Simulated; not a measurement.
EuIn$_{2}$Au: several calculations on one system

### Relaxation

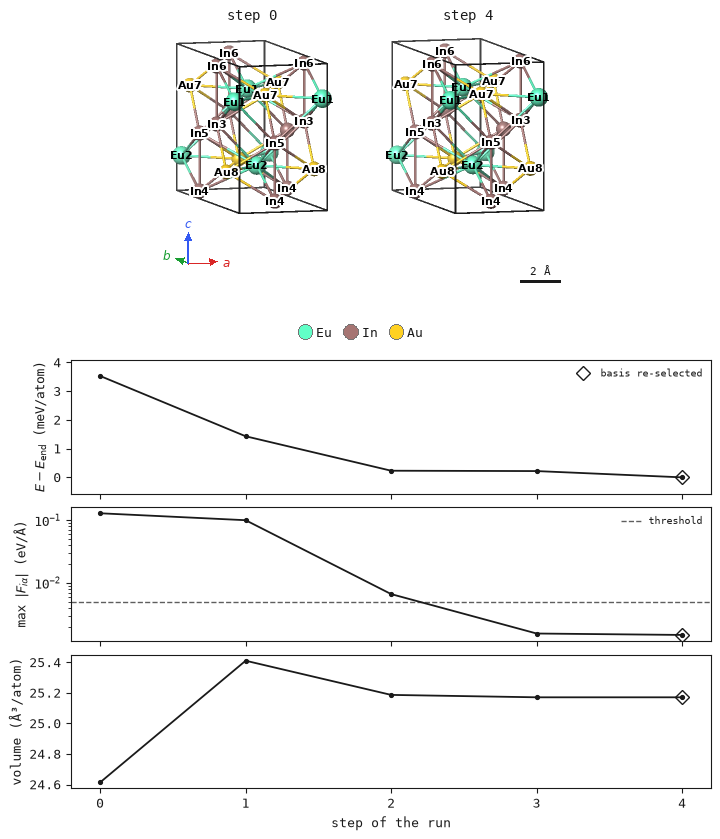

First and last geometry of a relaxation of a crystal of EuIn$_{2}$Au (set up in Cmcm), with the history of the run. A ball-and-stick model of the conventional cell (2 times the calculation's cell), seen slightly off an axis. Lengths and directions refer to the drawn axes.

These are results of DFT PBE, scalar-relativistic, plane waves, PAW, not measurements. Set-up: plane-wave cutoff 420 eV; k-point mesh 8 × 8 × 4; occupations gaussian; smearing width 0.05 eV; collinear spin; cell and atoms relaxed; force threshold 0.005 eV/Å; at most 80 steps.

Read the history and describe the run.

It converged. The largest moves relative to the cell, 0.019 Å, are those of In3, In4, In5 and In6. In3 goes along [0 2 −3]. Largest moves by element: In 0.019 Å, Eu 0.017 Å, Au 0.015 Å. The volume changes by +2.3 %, with a 4.697 → 4.716 Å (+0.4 %), b 11.092 → 11.165 Å (+0.7 %), c 7.560 → 7.648 Å (+1.2 %). Among the contacts that change: In3–In6 2.988 → 3.048 Å, In3–Au8 2.848 → 2.883 Å, Eu1–In3 3.646 → 3.676 Å, Eu1–In3 (another image) 3.524 → 3.553 Å. The space group stays Cmcm (No. 63). The energy falls by 3.5 meV per atom in 3 accepted moves (4 points after the start). Largest force component left free by the constraints: 0.13 eV/Å at the start, 0.0015 eV/Å at the end. Pressure: 1.45 GPa at the start and 0.00 GPa at the end. At 1 point the geometry stayed and the basis and grid were re-selected for the new cell (energy shift of 0.2 meV per atom at most each time). The run took 2.1 min on 8 threads of Arm Neoverse V2, on a shared host, peak memory 2 GiB.

Limits of the set-up: 4f states are treated without a Hubbard U.

### Relaxation

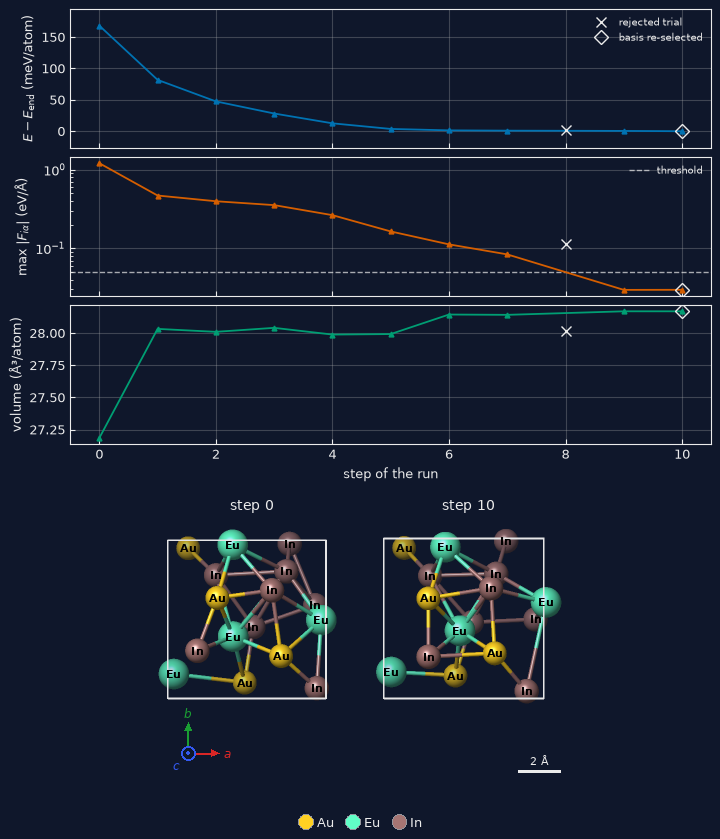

First and last geometry of a relaxation of an amorphous cell of composition EuIn₂Au (coarse preliminary run), with the history of the run. Style: ball-and-stick. Shown: the cell of the calculation, along the c axis.

These are results of DFT PBE, scalar-relativistic, plane waves, PAW, not measurements. (plane-wave cutoff 420 eV; k-point mesh 1 × 1 × 1; occupations gaussian; smearing width 0.05 eV; collinear spin; cell relaxed at fixed shape; force threshold 0.05 eV/Å; at most 45 steps)

Question: What do the curves and the structures tell?

Answer: It converged. The largest move relative to the cell is that of an Eu atom, 0.93 Å along [1 2 1]. By element the largest moves are Eu 0.93 Å, In 0.82 Å, Au 0.62 Å. Cell: a = b = c 7.577 → 7.667 Å (+1.2 %). Volume +3.6 %. Near-neighbour distances that change, for instance: Eu–In 3.328 → 4.386 Å, Au–Eu 3.898 → 3.008 Å, Au–In 4.105 → 3.222 Å, In–In 3.224 → 4.007 Å. New near contacts form, among them: Au–Eu (3.90 → 3.01 Å). Among the angles between lasting bonds that change: Eu–In–Eu 101.0° → 135.8°, In–Eu–In 117.4° → 149.3°, In–In–In 114.0° → 143.1°. Over 8 accepted moves (10 points after the start) the energy falls by 168 meV per atom. Largest force component left free by the constraints: 1.2 eV/Å at the start, 0.03 eV/Å at the end. Pressure: 2.49 GPa at the start and −0.08 GPa at the end. The line search rejected the trial step at point 8 of the run, counted from 0. The SCF was repeated once at an unchanged geometry on a basis and grid sized afresh for the cell, which shifted the energy by 0.5 meV per atom at most. The run took 50 s on 8 threads of Arm Neoverse V2, with other jobs on the host, peak memory 0.86 GiB.

| step | E − E(0), meV/atom | largest force component, eV/Å | pressure, GPa | volume, Å³/atom | note |
| --- | --- | --- | --- | --- | --- |
| 0 | 0.00 | 1.2127 | 2.49 | 27.185 |  |
| 1 | -86.39 | 0.4703 | 0.02 | 28.033 |  |
| 2 | -120.70 | 0.3977 | 0.10 | 28.010 |  |
| 3 | -140.01 | 0.3550 | 0.00 | 28.041 |  |
| 4 | -155.64 | 0.2646 | 0.06 | 27.989 |  |
| 5 | -164.58 | 0.1642 | 0.09 | 27.993 |  |
| 6 | -166.87 | 0.1124 | 0.00 | 28.145 |  |
| 7 | -167.33 | 0.0838 | 0.02 | 28.142 |  |
| 8 | -166.61 | 0.1131 | 0.22 | 28.015 | rejected |
| 9 | -167.75 | 0.0296 | -0.07 | 28.170 |  |
| 10 | -168.23 | 0.0297 | -0.08 | 28.170 | same geometry, new basis |

Limits of the set-up: the k-point mesh may be coarse for a cell with partly filled bands; the periodic images lie only 7.6 Å apart, so the values are limited by the cell's size; 4f states are treated without a Hubbard U.

### Dynamics

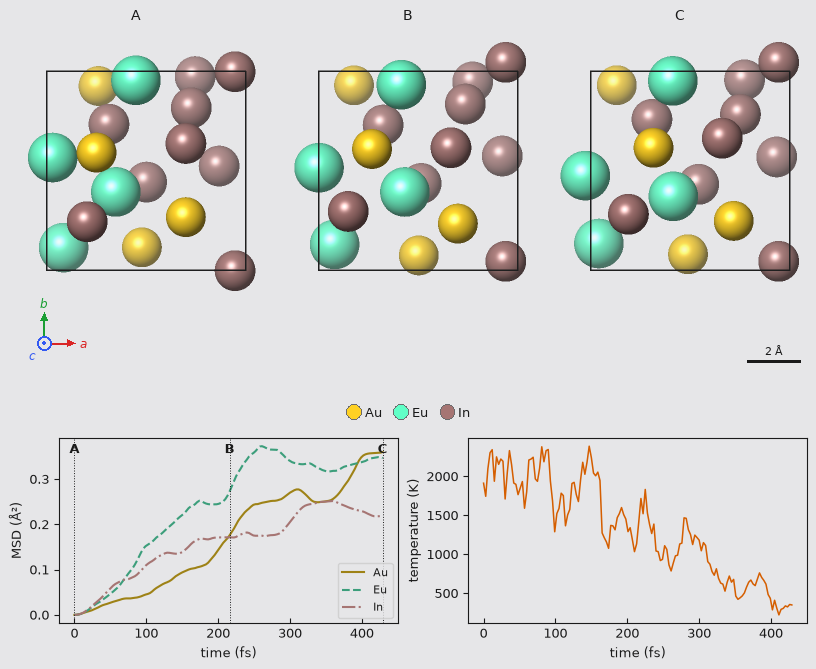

Molecular dynamics of an amorphous cell of composition EuIn2Au (16 atoms in the cell), 429 fs long. Frames (A at 0 fs, B at 216 fs, C at 429 fs) and the history of the run. Style: spheres-only. Shown: the simulation cell, along the c axis.

The calculation used DFT PBE, scalar-relativistic, plane waves, PAW. Settings: plane-wave cutoff 420 eV; k-point mesh 1 × 1 × 1; Gaussian smearing 0.1 eV; spin collinear; Langevin thermostat (NVT); set temperature 2040 K at the start, ramped to 300 K; time step 3 fs; friction 0.04 per fs.

Question: Describe the run.

Answer: Over the second half the temperature averages 843 K (spread ±384 K). The temperature falls (1628 K in the second quarter, 525 K in the last), as the thermostat's set value was ramped down. The potential energy still changes at the end, so equilibrium isn't shown. The potential energy in the second half lies on average 80.5 meV per atom below the first frame. The mean pressure there is 3.2 GPa. Root-mean-square distances from the starting positions over the second half, with the common drift of all atoms taken out: Eu 0.58 Å, Au 0.52 Å, In 0.46 Å. Against the typical shortest distance between atoms in the first frame, about 2.8 Å these are large excursions, but over 429 fs one can't yet tell strong vibration from the start of diffusion.

Limits of the set-up: the k-point mesh may be coarse for a cell with partly filled bands; the periodic images lie only 7.6 Å apart, so the values are limited by the cell's size; 4f states are treated without a Hubbard U.

Cost: 7.2 min on 8 threads of Arm Neoverse V2, on a shared host, peak memory 0.92 GiB.

### Dynamics

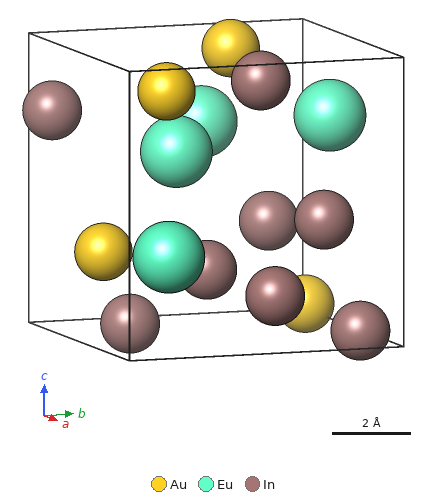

Starting frame of a dynamics run of an amorphous cell of composition EuIn$_{2}$Au (16 atoms in the cell). A spheres-only model of the simulation cell, seen slightly off an axis.

Level of theory: DFT PBE, scalar-relativistic, plane waves, PAW.

Input
```yaml
crystal:
  lattice:
    - [7.5767329189, 0.0, 0.0]
    - [0.0, 7.5767329189, 0.0]
    - [0.0, 0.0, 7.5767329189]
  atoms:
    - { symbol: Au, position: [0.3011099578, 0.6260902543, 0.9572684568] }
    - { symbol: Au, position: [0.1755967044, -0.0561325592, 0.0416482031] }
    - { symbol: Au, position: [0.708640821, 0.242028754, 0.8809299428] }
    - { symbol: Au, position: [0.4722836805, 0.0989935604, 0.301799507] }
    - { symbol: Eu, position: [1.0264047929, 0.6196595801, 0.6669330732], spin: 7.47 }
    - { symbol: Eu, position: [0.4475491303, 0.9340757214, 0.7297962699], spin: 7.47 }
    - { symbol: Eu, position: [0.406246313, 0.3893921562, 0.625385667], spin: 7.47 }
    - { symbol: Eu, position: [-0.0271849962, 0.1534061468, 0.3473291157], spin: 7.47 }
    - { symbol: In, position: [0.9675191141, 0.5431059578, 0.1931455128] }
    - { symbol: In, position: [0.2136583526, 0.2913569059, 1.0096752092] }
    - { symbol: In, position: [0.5447106781, 0.4509895726, 0.2323227057] }
    - { symbol: In, position: [0.3064767415, 0.7627316011, 0.3547047085] }
    - { symbol: In, position: [0.777006878, 0.9239445784, 0.0294956844] }
    - { symbol: In, position: [0.0172043899, 1.0793828716, 0.7310799903] }
    - { symbol: In, position: [0.6816012509, 0.595841944, 0.897441473] }
    - { symbol: In, position: [0.7311695834, 0.8082399884, 0.4127667078] }
basis:
  ecutwfc: 420
kpoints:
  mp_grid: { grid: [1, 1, 1] }
hamiltonian:
  xc: pbe
scf:
  occupations: { method: gaussian, width: 0.1 }
  lower_state_search: "off"
  convergence: { dr2_threshold: 1.0e-06 }
output:
  forces: true
  stress: true
  eigenvalues: true
  populations: true
magnetization:
  spin_polarized: true
md:
  timestep: 3.0
  n_steps: 172
  ensemble: nvt_langevin
  friction: 0.04
  temperature: 2040
  initial_velocities: maxwell_boltzmann
  seed: 832165
```

Command:
```bash
dft run input.yaml --threads 8 --pin off --max-ram 14336MiB --backend cpu --events-out ev --progress --plain --runs-dir out
```

Predict how the run goes.

Answer. Over the second half the temperature averages 1994 K (spread ±434 K). The potential energy still changes at the end, so equilibrium isn't shown. The potential energy in the second half lies on average 177 meV per atom above the first frame. The mean pressure there is 5.0 GPa. Root-mean-square distances from the starting positions over the second half, with the common drift of all atoms taken out: Eu 0.55 Å, In 0.47 Å, Au 0.46 Å. Against the typical shortest distance between atoms in the first frame, about 2.8 Å these are large excursions, but over 516 fs one can't yet tell strong vibration from the start of diffusion.

Along the run (each row but the first and the last is the mean over the interval that it begins):

| time (fs) | potential energy (meV/atom) | T (K) | p (GPa) |
| --- | --- | --- | --- |
| 0.0 | 0.0 | 1912 | 3.1 |
| 84.0 | 167.8 | 1874 | 5.7 |
| 168.0 | 143.4 | 1897 | 5.2 |
| 252.0 | 149.9 | 1966 | 4.8 |
| 336.0 | 181.5 | 2075 | 4.9 |
| 420.0 | 194.8 | 1902 | 5.3 |
| 504.0 | 191.5 | 1820 | 5.4 |

The paths of the atoms:

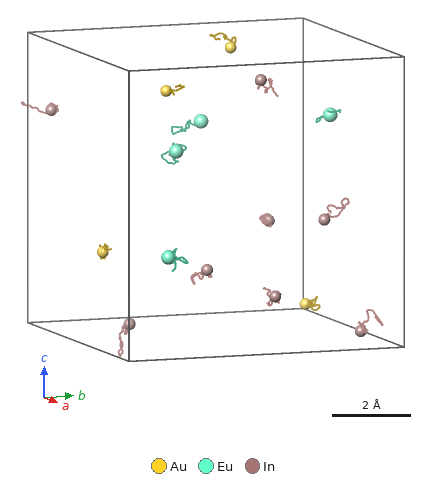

Limits of the set-up: the k-point mesh may be coarse for a cell with partly filled bands; the periodic images lie only 7.6 Å apart, so the values are limited by the cell's size; 4f states are treated without a Hubbard U.
